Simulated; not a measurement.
A structure file:

Space group R-3m:H (No. 166). a = 3.021 Å, b = 3.021 Å, c = 14.505 Å, α = 90.00°, β = 90.00°, γ = 120.00°
| atom | site | symmetry | x | y | z |
| --- | --- | --- | --- | --- | --- |
| Cd | 3b | -3m | 0.3333 | 0.6667 | 0.1667 |
| Ag | 3a | -3m | 0.0000 | 0.0000 | 0.0000 |

**Say what kind of structure these coordinates give.**

This is CdAg. The structure has R-3m (No. 166) symmetry and a rhombohedral (trigonal R) lattice. Atoms per cell: 6 (3 Cd, 3 Ag). Cd is linked to six Cd and six Ag in a cuboctahedral arrangement (3.02 Å to Cd, 2.98 Å to Ag). The neighbours of Ag are six Cd and six Ag in a cuboctahedral arrangement (2.98 Å to Cd, 3.02 Å to Ag). The bonds build a three-dimensional framework.

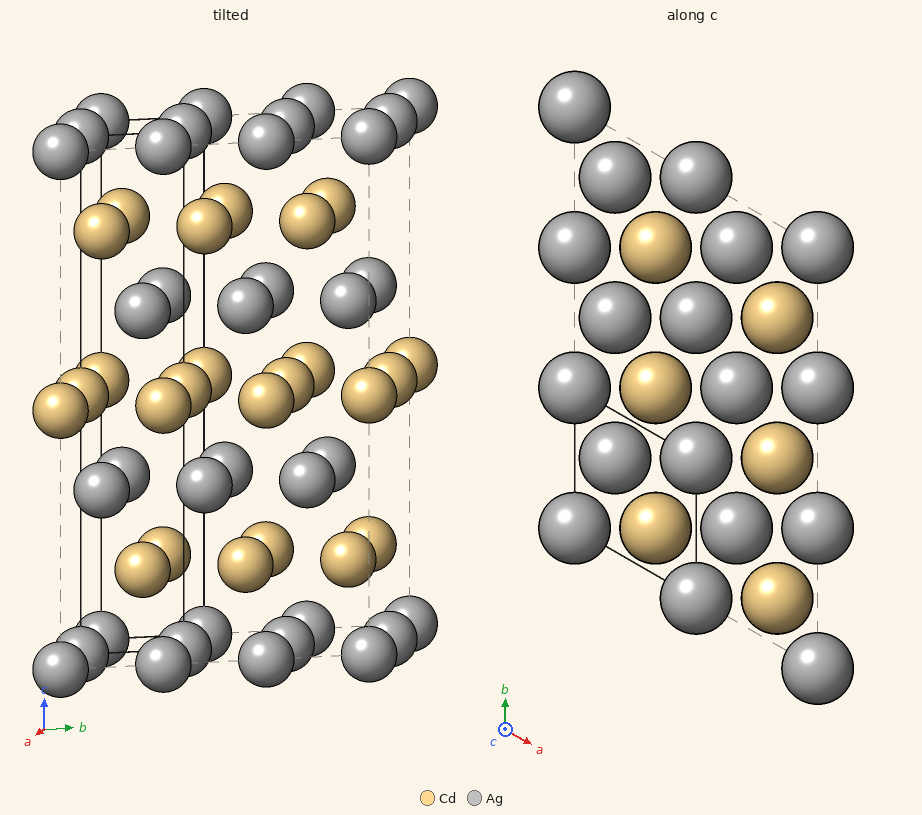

View slightly off an axis and along the c axis, drawn as a spheres-only model. Shown are 2×3×1 repeats of the conventional unit cell, one of them outlined in solid lines. Colours: cadmium orange, silver light grey.

The cell started as a structure listed in the Materials Project. Later steps of the study changed the cell or its atoms. It was the input of a calculation with the program.

The r2SCAN single point behind this (6 atoms in its input) took 38 s (wall time) on one thread (processor not recorded). The program was a development build.
